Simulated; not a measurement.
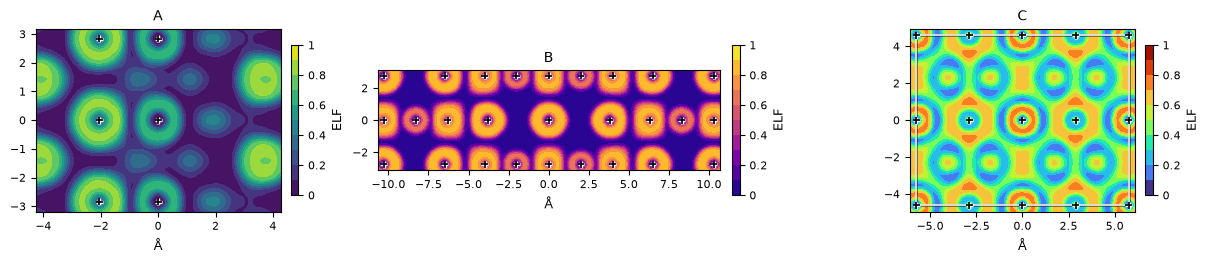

The electron localisation function of 3 systems, each on a plane through atoms (crosses mark nuclei in the plane).

Level of theory: DFT, PBE, plane-wave PAW, default files, scalar-relativistic, frozen cores.

System 1: Ti$_{2}$O$_{3}$, the (001) plane of the conventional cell. Space group Pnma; a cell that goes back to a database of computed crystals (as listed there, or changed since), not necessarily the ambient phase; computed pressure about 4 GPa in this cell; the program warned that a starting moment wasn't kept; spin-polarised, but the moments vanished.

```
CELL_PARAMETERS angstrom
7.82893 0.00000 0.00000
0.00000 2.83805 0.00000
0.00000 0.00000 8.14507
ATOMIC_POSITIONS crystal
Ti 0.03069 0.25000 0.68407
Ti 0.53069 0.25000 0.81593
Ti 0.96931 0.75000 0.31593
Ti 0.46931 0.75000 0.18407
Ti 0.19645 0.25000 0.01908
Ti 0.69645 0.25000 0.48092
Ti 0.80355 0.75000 0.98092
Ti 0.30355 0.75000 0.51908
O 0.94219 0.25000 0.12452
O 0.44219 0.25000 0.37548
O 0.05781 0.75000 0.87548
O 0.55781 0.75000 0.62452
O 0.12118 0.25000 0.44717
O 0.62118 0.25000 0.05283
O 0.87882 0.75000 0.55283
O 0.37882 0.75000 0.94717
O 0.79305 0.25000 0.80953
O 0.29305 0.25000 0.69047
O 0.20695 0.75000 0.19047
O 0.70695 0.75000 0.30953
```

System 2: Sr$_{3}$Ti$_{2}$O$_{7}$, the (11̄0) plane of the conventional cell. Space group I4/mmm; computed without spin polarisation.

```
Sr Ti O
1.0
     3.89900    0.00000    0.00000
     0.00000    3.89900    0.00000
     0.00000    0.00000   20.60400
Sr Ti O
6 4 14
Direct
  0.50000 0.50000 0.00000
  0.00000 0.00000 0.50000
  0.00000 0.00000 0.31528
  0.50000 0.50000 0.81528
  0.50000 0.50000 0.18472
  0.00000 0.00000 0.68472
  0.00000 0.00000 0.09766
  0.50000 0.50000 0.59766
  0.50000 0.50000 0.40234
  0.00000 0.00000 0.90234
  0.00000 0.00000 0.00000
  0.50000 0.50000 0.50000
  0.00000 0.00000 0.19363
  0.50000 0.50000 0.69363
  0.50000 0.50000 0.30637
  0.00000 0.00000 0.80637
  0.00000 0.50000 0.09629
  0.50000 0.00000 0.59629
  0.50000 0.00000 0.09629
  0.00000 0.50000 0.59629
  0.50000 0.00000 0.40371
  0.00000 0.50000 0.90371
  0.00000 0.50000 0.40371
  0.50000 0.00000 0.90371
```

System 3: Ta$_{5}$Si$_{3}$, the (11̄0) plane of the conventional cell. Space group I4/mcm; computed pressure about 11 GPa in this cell.

```yaml
crystal:
  lattice:
    - [6.51700, 0.00000, 0.00000]
    - [0.00000, 6.51700, 0.00000]
    - [0.00000, 0.00000, 11.51681]
  atoms:
    - { symbol: Ta, position: [0.16428, 0.66428, 0.15026] }
    - { symbol: Ta, position: [0.66428, 0.16428, 0.65026] }
    - { symbol: Ta, position: [0.33572, 0.16428, 0.15026] }
    - { symbol: Ta, position: [0.83572, 0.66428, 0.65026] }
    - { symbol: Ta, position: [0.83572, 0.33572, 0.15026] }
    - { symbol: Ta, position: [0.33572, 0.83572, 0.65026] }
    - { symbol: Ta, position: [0.16428, 0.33572, 0.65026] }
    - { symbol: Ta, position: [0.66428, 0.83572, 0.15026] }
    - { symbol: Ta, position: [0.16428, 0.33572, 0.34974] }
    - { symbol: Ta, position: [0.66428, 0.83572, 0.84974] }
    - { symbol: Ta, position: [0.33572, 0.83572, 0.34974] }
    - { symbol: Ta, position: [0.83572, 0.33572, 0.84974] }
    - { symbol: Ta, position: [0.33572, 0.16428, 0.84974] }
    - { symbol: Ta, position: [0.83572, 0.66428, 0.34974] }
    - { symbol: Ta, position: [0.66428, 0.16428, 0.34974] }
    - { symbol: Ta, position: [0.16428, 0.66428, 0.84974] }
    - { symbol: Ta, position: [0.00000, 0.00000, 0.00000] }
    - { symbol: Ta, position: [0.50000, 0.50000, 0.50000] }
    - { symbol: Ta, position: [0.00000, 0.00000, 0.50000] }
    - { symbol: Ta, position: [0.50000, 0.50000, 0.00000] }
    - { symbol: Si, position: [0.00000, 0.00000, 0.25000] }
    - { symbol: Si, position: [0.50000, 0.50000, 0.75000] }
    - { symbol: Si, position: [0.00000, 0.00000, 0.75000] }
    - { symbol: Si, position: [0.50000, 0.50000, 0.25000] }
    - { symbol: Si, position: [0.36986, 0.86986, 0.00000] }
    - { symbol: Si, position: [0.86986, 0.36986, 0.50000] }
    - { symbol: Si, position: [0.13014, 0.36986, 0.00000] }
    - { symbol: Si, position: [0.63014, 0.86986, 0.50000] }
    - { symbol: Si, position: [0.63014, 0.13014, 0.00000] }
    - { symbol: Si, position: [0.13014, 0.63014, 0.50000] }
    - { symbol: Si, position: [0.36986, 0.13014, 0.50000] }
    - { symbol: Si, position: [0.86986, 0.63014, 0.00000] }
```

> Match each panel to its system.

Panel A is system 1, Ti$_{2}$O$_{3}$: the plane holds Ti and O. Ti–Ti (2.84 Å): the ELF is about 0.20 at the midpoint: no localised pair shows between them. Panel B is system 2, Sr$_{3}$Ti$_{2}$O$_{7}$: the plane holds Sr, Ti and O. Ti–O (1.98 Å): the ELF peaks at about 0.80 in the valence shell of O, 0.6 Å from its nucleus, and is about 0.20 at the midpoint (no shared electron pair shows on this line). Panel C is system 3, Ta$_{5}$Si$_{3}$: the plane holds Ta and Si.

Time and hardware: 3 timed runs behind this (inputs of 12 to 20 atoms) took 69 to 85 s of wall time each, on 1 to 4 threads of Intel Xeon Platinum 8259CL (Skylake/Cascade Lake). Launch command of the longest: `dft run input.yaml --threads 1 --pin off --max-ram 3072MiB --backend cpu --events-out ev --progress --plain --runs-dir out`. The hosts were shared, and the program was a development build.
